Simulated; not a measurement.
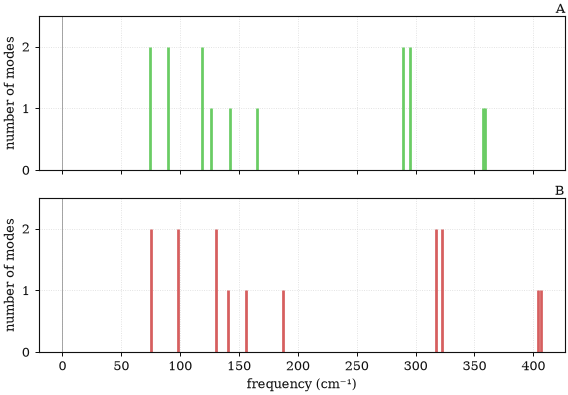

The figure compares two calculations of the zone-centre optical phonon frequencies (the three acoustic modes are left out). The first is for Hf₂S, space group P6_3/mmc (No. 194).

Structure:
```cif
data_structure
_symmetry_space_group_name_H-M 'P 1'
_symmetry_Int_Tables_number 1
_cell_length_a 3.2483
_cell_length_b 3.2483
_cell_length_c 11.4897
_cell_angle_alpha 90.000
_cell_angle_beta 90.000
_cell_angle_gamma 120.000
_cell_volume 104.99
loop_
_atom_site_label
_atom_site_type_symbol
_atom_site_fract_x
_atom_site_fract_y
_atom_site_fract_z
_atom_site_occupancy
Hf1 Hf 0.66667 0.33333 0.89920 1
Hf2 Hf 0.33333 0.66667 0.39920 1
Hf3 Hf 0.66667 0.33333 0.60080 1
Hf4 Hf 0.33333 0.66667 0.10080 1
S1 S 0.00000 0.00000 0.75000 1
S2 S 0.00000 0.00000 0.25000 1
```

How it was computed, with an electronic-structure code: harmonic phonon frequencies at the zone centre with atoms at rest in the given cell, without the long-range term of polar modes, the three translations left out, imaginary frequencies are negative; plane waves with PAW datasets, Γ-centred k mesh. Level: LDA, no spin polarisation.

- wave cutoff: 420 eV
- k mesh: 12×12×4
- occupations: Fermi–Dirac
- smearing width: 0.15 eV
- pressure: 8 GPa
- phonon method: linear response

In the second, the cell is compressed by 8.0 % in volume, to 16.10 Å³/atom, with shape and atoms relaxed (pressure 25 GPa against 8).

**Which of A and B is the second calculation, and what did the change do?**

B. The highest mode rises from 358.7 to 406.4 cm⁻¹ (+13 %) and the lowest optical mode rises from 74.7 to 75.5 cm⁻¹ (+1.1 %). The shift of the highest mode amounts to a Grüneisen parameter of 1.50.

For both, limits of the calculation: metal sensitive to the k mesh.

Run times: of two timed runs behind this (LDA phonon), the shorter needed 6.5 min of wall time and the longer 7.1 min, on 2 threads of Intel Xeon Platinum 8375C (Ice Lake). Launch command: `dft run input.yaml --threads 2 --pin off --max-ram 6144MiB --backend cpu --events-out ev --progress --plain --runs-dir out`. The hosts were shared with other jobs. The program was a development build.
